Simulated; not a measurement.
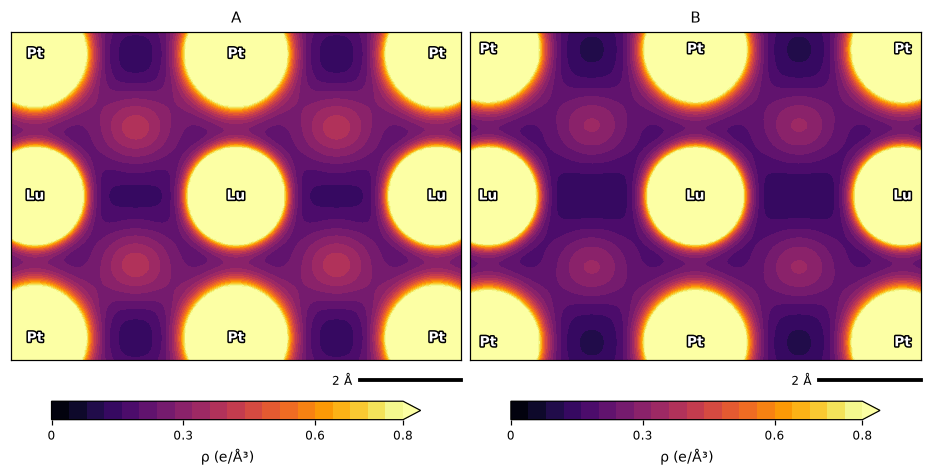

LuPt3. The valence electron density of two cells that differ in size, on the (110) plane of each (indices in the axes of the calculation cell), at one length scale and on one colour scale: B has 17.0 Å³ an atom and A 15.5.

Level of theory: DFT PBE, scalar-relativistic, plane waves, PAW.

The larger cell:

```
CELL_PARAMETERS angstrom
4.08331 0.00000 0.00000
0.00000 4.08331 0.00000
0.00000 0.00000 4.08331
ATOMIC_POSITIONS crystal
Lu 0.00000 0.00000 0.00000
Pt 0.00000 0.50000 0.50000
Pt 0.50000 0.00000 0.50000
Pt 0.50000 0.50000 0.00000
```

The smaller cell: a = 3.957 Å, b = 3.957 Å, c = 3.957 Å, α = 90.00°, β = 90.00°, γ = 90.00°.

What changes from the larger cell to the smaller?

From the larger cell to the smaller, Lu–Pt goes from 2.89 to 2.80 Å, and the density at its midpoint from 0.26 to 0.31 e/Å³; the pressure goes from 0.0 to 22 GPa.

Wall-clock times with 4 atoms in the input: PBE single point, 27 s; PBE cell relaxation, 99 s. They ran on one thread of Intel Xeon at 2.5 GHz (Skylake/Cascade Lake). Each time covers all that its run computed. The hosts were shared with other jobs. The program was a development build.
